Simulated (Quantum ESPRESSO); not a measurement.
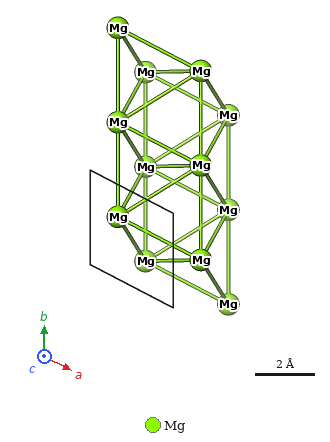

Fig. 1: The input geometry (ball-and-stick view of the cell of the calculation, set on other vectors, repeated 2 × 3 × 1, along the c axis). An atom can appear more than once, as a periodic image. Near neighbours in the periodic cell (some may lie outside the picture): Mg has 12 Mg at 3.12 to 3.36 Å.

# Mg: projected density-of-states run

The run: projected density-of-states run of Mg (P-1, 2 atoms in the cell). Method and program: Kohn-Sham DFT of a periodic cell, LDA, JTH 2.0 LDA, no spin polarisation (Quantum ESPRESSO 7.5).

The structure derives from an entry of the Crystallography Open Database.

The program's output
```
This program is part of the open-source Quantum ESPRESSO suite
     for quantum simulation of materials; please cite
         "P. Giannozzi et al., J. Phys.:Condens. Matter 21 395502 (2009);
         "P. Giannozzi et al., J. Phys.:Condens. Matter 29 465901 (2017);
         "P. Giannozzi et al., J. Chem. Phys. 152 154105 (2020);
          URL
     in publications or presentations arising from this work. More details at

     file Mg.LDA_PW-JTH.UPF: wavefunction(s)  3P renormalized
     Message from routine setup:
     using ibrav=0 with symmetry is DISCOURAGED, use correct ibrav instead

     G-vector sticks info
     --------------------
     sticks:   dense  smooth     PW     G-vecs:    dense   smooth      PW
     Sum         559     373    121                17265     9409    1807

     Using Slab Decomposition

     bravais-lattice index     =            0
     lattice parameter (alat)  =       6.2857  a.u.
     unit-cell volume          =     322.5292 (a.u.)^3
     number of atoms/cell      =            2
     number of atomic types    =            1
     number of electrons       =        20.00
     number of Kohn-Sham states=           16
     kinetic-energy cutoff     =      36.0000  Ry
     charge density cutoff     =     216.0000  Ry
     scf convergence threshold =      4.0E-10
     mixing beta               =       0.5000
     number of iterations used =            8  plain     mixing
     Exchange-correlation= SLA PW NOGX NOGC
                           (   1   4   0   0   0   0   0)

     celldm(1)=   6.285671  celldm(2)=   0.000000  celldm(3)=   0.000000
     celldm(4)=   0.000000  celldm(5)=   0.000000  celldm(6)=   0.000000

     crystal axes: (cart. coord. in units of alat)
               a(1) = (   0.999670  -0.005449   0.025108 )
               a(2) = (  -0.504554   0.825778  -0.005676 )
               a(3) = (   0.040763   0.012894   1.579630 )

     reciprocal axes: (cart. coord. in units 2 pi/alat)
               b(1) = (  1.004451  0.613512 -0.030929 )
               b(2) = (  0.006877  1.215112 -0.010096 )
               b(3) = ( -0.015941 -0.005386  0.633515 )

     PseudoPot. # 1 for Mg read from file:
     Mg.LDA_PW-JTH.UPF
     Pseudo is Projector augmented-wave + core cor, Zval = 10.0
     Generated using ATOMPAW code
     Shape of augmentation charge: SINC**2
     Using radial grid of  976 points,  4 beta functions with:
                l(1) =   0
                l(2) =   0
                l(3) =   1
                l(4) =   1
     Q(r) pseudized with 0 coefficients

     atomic species   valence    mass     pseudopotential
     Mg               10.00    24.30500     Mg( 1.00)

      2 Sym. Ops., with inversion, found

   Cartesian axes

     site n.     atom                  positions (alat units)
         1        Mg     tau(   1) = (   0.0028808   0.5587034   0.3936774  )
         2        Mg     tau(   2) = (   0.5329981   0.2745197   1.2053845  )

     number of k points=   226  Marzari-Vanderbilt smearing, width (Ry)=  0.0073

     Number of k-points >= 100: set verbosity='high' to print them.

     Dense  grid:    17265 G-vectors     FFT dimensions: (  30,  30,  48)

     Smooth grid:     9409 G-vectors     FFT dimensions: (  25,  24,  40)

     Initial potential from superposition of free atoms

     starting charge      19.9983, renormalised to      20.0000
     Starting wfcs are   16 randomized atomic wfcs

     Self-consistent Calculation

     iteration #  1     ecut=    36.00 Ry     beta= 0.50
     Davidson diagonalization with overlap
     ethr =  1.00E-02,  avg # of iterations =  4.6

     Threshold (ethr) on eigenvalues was too large:
     Diagonalizing with lowered threshold

     Davidson diagonalization with overlap
     ethr =  3.62E-05,  avg # of iterations =  3.2

     total energy              =    -279.46848758 Ry
     estimated scf accuracy    <       0.00722433 Ry

     iteration #  2     ecut=    36.00 Ry     beta= 0.50
     Davidson diagonalization with overlap
     ethr =  3.61E-05,  avg # of iterations =  1.0

     total energy              =    -279.46799881 Ry
     estimated scf accuracy    <       0.00163848 Ry

     iteration #  3     ecut=    36.00 Ry     beta= 0.50
     Davidson diagonalization with overlap
     ethr =  8.19E-06,  avg # of iterations =  1.1

     total energy              =    -279.46803471 Ry
     estimated scf accuracy    <       0.00003985 Ry

     iteration #  4     ecut=    36.00 Ry     beta= 0.50
     Davidson diagonalization with overlap
     ethr =  1.99E-07,  avg # of iterations =  2.0

     total energy              =    -279.46804147 Ry
     estimated scf accuracy    <       0.00000065 Ry

     iteration #  5     ecut=    36.00 Ry     beta= 0.50
     Davidson diagonalization with overlap
     ethr =  3.26E-09,  avg # of iterations =  2.0

     total energy              =    -279.46804162 Ry
     estimated scf accuracy    <       0.00000004 Ry

     iteration #  6     ecut=    36.00 Ry     beta= 0.50
     Davidson diagonalization with overlap
     ethr =  1.80E-10,  avg # of iterations =  2.0

     total energy              =    -279.46804162 Ry
     estimated scf accuracy    <          1.2E-09 Ry

     iteration #  7     ecut=    36.00 Ry     beta= 0.50
     Davidson diagonalization with overlap
     ethr =  6.19E-12,  avg # of iterations =  2.0

     End of self-consistent calculation

     Number of k-points >= 100: set verbosity='high' to print the bands.

     the Fermi energy is     5.8584 ev

!    total energy              =    -279.46804163 Ry
     total all-electron energy =      -279.468042 Ry
     estimated scf accuracy    <          5.5E-11 Ry
     smearing contrib. (-TS)   =      -0.00010164 Ry
     internal energy E=F+TS    =    -279.46793999 Ry

     The total energy is F=E-TS. E is the sum of the following terms:
     one-electron contribution =    -216.44221188 Ry
     hartree contribution      =      61.66258368 Ry
     xc contribution           =     -26.01924073 Ry
     ewald contribution        =    -106.05886227 Ry
     one-center paw contrib.   =       7.38979121 Ry

     convergence has been achieved in   7 iterations

     Forces acting on atoms (cartesian axes, Ry/au):

     atom    1 type  1   force =     0.00058325   -0.00207315    0.00322114
     atom    2 type  1   force =    -0.00058325    0.00207315   -0.00322114

     Total force =     0.005480     Total SCF correction =     0.000029

     Computing stress (Cartesian axis) and pressure

          total   stress  (Ry/bohr**3)                   (kbar)     P=      -35.99
  -0.00028328   0.00004584  -0.00004475          -41.67        6.74       -6.58
   0.00004584  -0.00023628  -0.00003135            6.74      -34.76       -4.61
  -0.00004475  -0.00003135  -0.00021436           -6.58       -4.61      -31.53

=------------------------------------------------------------------------------=
   JOB DONE.
=------------------------------------------------------------------------------=
```

File projwfc.out
```
This program is part of the open-source Quantum ESPRESSO suite
     for quantum simulation of materials; please cite
         "P. Giannozzi et al., J. Phys.:Condens. Matter 21 395502 (2009);
         "P. Giannozzi et al., J. Phys.:Condens. Matter 29 465901 (2017);
         "P. Giannozzi et al., J. Chem. Phys. 152 154105 (2020);
          URL
     in publications or presentations arising from this work. More details at

     ./tmp/pwscf.save/
     file Mg.LDA_PW-JTH.UPF: wavefunction(s)  3P renormalized

     IMPORTANT: XC functional enforced from input :
     Exchange-correlation= PW
                           (   1   4   0   0   0   0   0)
     Any further DFT definition will be discarded
     Please, verify this is what you really want

     G-vector sticks info
     --------------------
     sticks:   dense  smooth     PW     G-vecs:    dense   smooth      PW
     Sum         559     373    123                17265     9409    1849

     Using Slab Decomposition

     Optimized tetrahedron method (read from file)
     [opt_tetra]  Optimized tetrahedron method is used.

     Calling projwave ....

  Problem Sizes
  natomwfc =           16
  nbnd     =           16
  nkstot   =          842
  npwx     =         1195
  nkb      =           16

     Atomic states used for projection
     (read from pseudopotential files):

     state #   1: atom   1 (Mg ), wfc  1 (l=0 m= 1)
     state #   2: atom   1 (Mg ), wfc  2 (l=0 m= 1)
     state #   3: atom   1 (Mg ), wfc  3 (l=1 m= 1)
     state #   4: atom   1 (Mg ), wfc  3 (l=1 m= 2)
     state #   5: atom   1 (Mg ), wfc  3 (l=1 m= 3)
     state #   6: atom   1 (Mg ), wfc  4 (l=1 m= 1)
     state #   7: atom   1 (Mg ), wfc  4 (l=1 m= 2)
     state #   8: atom   1 (Mg ), wfc  4 (l=1 m= 3)
     state #   9: atom   2 (Mg ), wfc  1 (l=0 m= 1)
     state #  10: atom   2 (Mg ), wfc  2 (l=0 m= 1)
     state #  11: atom   2 (Mg ), wfc  3 (l=1 m= 1)
     state #  12: atom   2 (Mg ), wfc  3 (l=1 m= 2)
     state #  13: atom   2 (Mg ), wfc  3 (l=1 m= 3)
     state #  14: atom   2 (Mg ), wfc  4 (l=1 m= 1)
     state #  15: atom   2 (Mg ), wfc  4 (l=1 m= 2)
     state #  16: atom   2 (Mg ), wfc  4 (l=1 m= 3)

[... projections at each k point ...]
Lowdin Charges:

     Atom #   1: total charge =   9.9918, s =  2.5423,
     Atom #   1: total charge =   9.9918, p =  7.4495, pz=  2.4849, px=  2.4703, py=  2.4943,
     Atom #   2: total charge =   9.9918, s =  2.5423,
     Atom #   2: total charge =   9.9918, p =  7.4495, pz=  2.4849, px=  2.4703, py=  2.4943,
     Spilling Parameter:   0.0008

=------------------------------------------------------------------------------=
   JOB DONE.
=------------------------------------------------------------------------------=
```

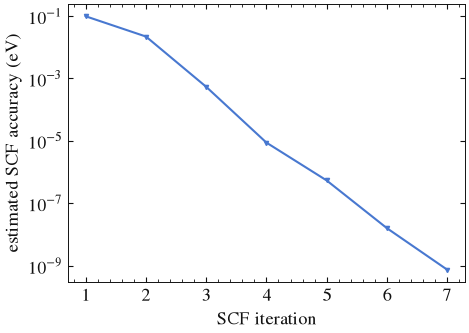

Fig. 2: Convergence of the self-consistent field: estimated SCF accuracy against the iteration. The field takes 7 iterations in all.

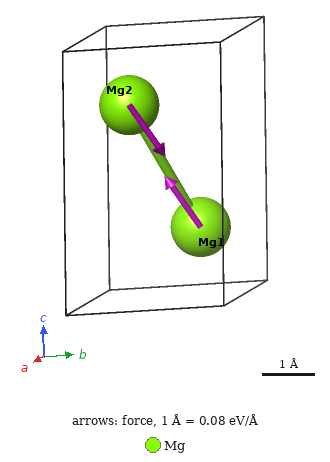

Fig. 3: Forces on the atoms as pink arrows (ball-and-stick view of the cell of the calculation, seen slightly off an axis; atoms are numbered from 1 in the order of the input). The largest act on Mg1, Mg2 (0.10 eV/Å). The geometry is not a stationary point of this energy.

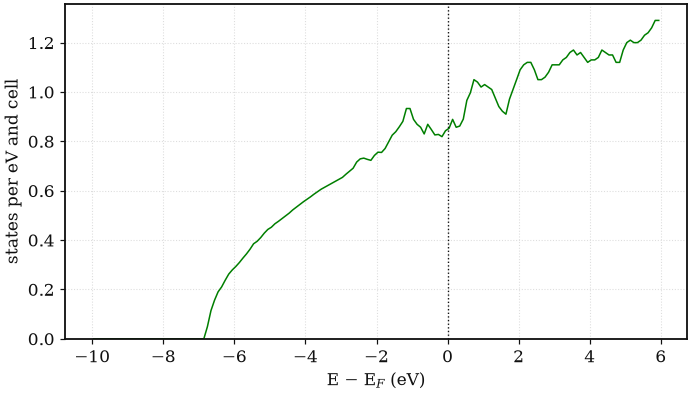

Fig. 4: Density of states from the levels on the mesh of the run, whose fine structure reflects that mesh, with energies from the Fermi level of the run. At the top of the window the curve may fall because the computed bands end.

This output came from the following input.

Input
```
&CONTROL
  calculation = 'scf'
  prefix = 'pwscf'
  outdir = './tmp'
  pseudo_dir = './pseudo'
  tprnfor = .true.
  tstress = .true.
  disk_io = 'low'
/
&SYSTEM
  ibrav = 0
  nat = 2
  ntyp = 1
  ecutwfc = 36
  ecutrho = 216
  nbnd = 16
  occupations = 'smearing'
  smearing = 'mv'
  degauss = 0.00734986
/
&ELECTRONS
  conv_thr = 4d-10
  electron_maxstep = 120
  mixing_beta = 0.5
/
ATOMIC_SPECIES
Mg    24.3050 Mg.LDA_PW-JTH.UPF
CELL_PARAMETERS angstrom
   3.3251359000   -0.0181262200    0.0835148500
  -1.6782657100    2.7467311000   -0.0188789000
   0.1355883700    0.0428900100    5.2542180300
ATOMIC_POSITIONS crystal
Mg     0.3334889500    0.6749322300    0.2463456500
Mg     0.6665110500    0.3250677700    0.7536543500
K_POINTS automatic
9 10 5 0 0 0
```

File nscf.in
```
&CONTROL
  calculation = 'nscf'
  prefix = 'pwscf'
  outdir = './tmp'
  pseudo_dir = './pseudo'
  disk_io = 'low'
/
&SYSTEM
  ibrav = 0
  nat = 2
  ntyp = 1
  ecutwfc = 36
  ecutrho = 216
  nbnd = 16
  occupations = 'tetrahedra_opt'
/
&ELECTRONS
  conv_thr = 1d-08
  electron_maxstep = 120
  mixing_beta = 0.5
/
ATOMIC_SPECIES
Mg    24.3050 Mg.LDA_PW-JTH.UPF
CELL_PARAMETERS angstrom
   3.3251359000   -0.0181262200    0.0835148500
  -1.6782657100    2.7467311000   -0.0188789000
   0.1355883700    0.0428900100    5.2542180300
ATOMIC_POSITIONS crystal
Mg     0.3334889500    0.6749322300    0.2463456500
Mg     0.6665110500    0.3250677700    0.7536543500
K_POINTS automatic
14 15 8 0 0 0
```

File projwfc.in
```
&PROJWFC
  prefix = 'pwscf'
  outdir = './tmp'
  filpdos = 'p'
  Emin = -9
  Emax = 16
  DeltaE = 0.05
/
```

Launched with:
```bash
OMP_NUM_THREADS=1 pw.x -in pw.in > pw.out
OMP_NUM_THREADS=1 pw.x -in nscf.in > nscf.out
OMP_NUM_THREADS=1 projwfc.x -in projwfc.in > projwfc.out
```

Summary

| quantity | value |
| --- | --- |
| outcome | converged |
| space group (tolerance 0.01 Å) | P-1 (2) |
| electrons treated | 20 |
| free energy | −3802.3564 eV |
| Fermi energy | 5.858 eV |
| gap on the k-point mesh | none (metallic) |
| pressure | −3.60 GPa |
| largest force (length of the vector) | 0.100 eV/Å |
| hardware | 1 thread of AMD EPYC (Zen 4), 16 GiB of memory available, shared host |
| wall time | 70 s |
| peak memory | 0.28 GiB |
